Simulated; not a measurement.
The calculation's input:

```
crystal:
  lattice:
    - [3.3203649265, 0.0, 0.0]
    - [-1.6601824633, 2.8755203762, 0.0]
    - [0.0, 0.0, 17.59125276]
  atoms:
    - { symbol: Mo, position: [0.0, 0.0, 0.0] }
    - { symbol: Se, position: [0.33333333, 0.66666667, 0.09401231] }
    - { symbol: Se, position: [0.33333333, 0.66666667, 0.90598769] }
basis:
  ecutwfc: 420
kpoints:
  mp_grid: { grid: [9, 9, 2] }
hamiltonian:
  xc: pbe
  dispersion: d3bj
scf:
  occupations: { method: gaussian, width: 0.02 }
output:
  forces: true
  stress: true
  eigenvalues: true
  write_density: true
  write_potential: true
  elf: true
  volumetric_format: npy
relax:
  adjacent_minimum: "off"
  f_tol: 0.005
  max_steps: 80
  cell: { stress_tol: 0.05 }
```

Run with:

```sh
dft run input.yaml --threads 2 --pin off --max-ram 6144MiB --backend cpu --events-out ev --progress --plain --runs-dir out
```

Below, planes, directions and counts refer to the conventional cell (a = 3.28 Å, b = 3.28 Å, c = 17.58 Å, α = 90.00°, β = 90.00°, γ = 120.00°).

The fields are those of the relaxed geometry.

Space group P-6m2; a cell that goes back to a database of computed crystals (as listed there, or changed since), not necessarily the ambient phase; computed without spin polarisation.

Method: DFT PBE+D3(BJ), scalar-relativistic, plane waves, PAW.

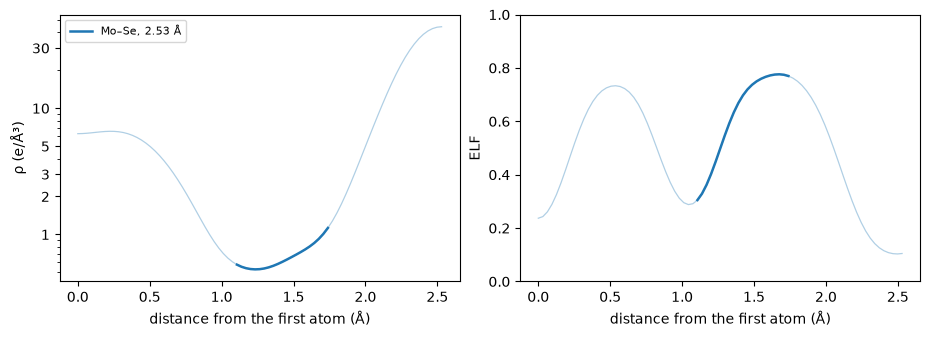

MoSe2. Valence charge density (pseudo) and electron localisation function along straight lines between neighbouring atoms. Thin, pale parts lie inside the atomic spheres.

Core electrons are frozen (PAW), and the valence fields are smoothed inside the atomic spheres.

**What can be read from the curves?**

Mo–Se (2.53 Å): ρ is about 0.53 e/Å³ halfway; the ELF is about 0.50 at the midpoint.
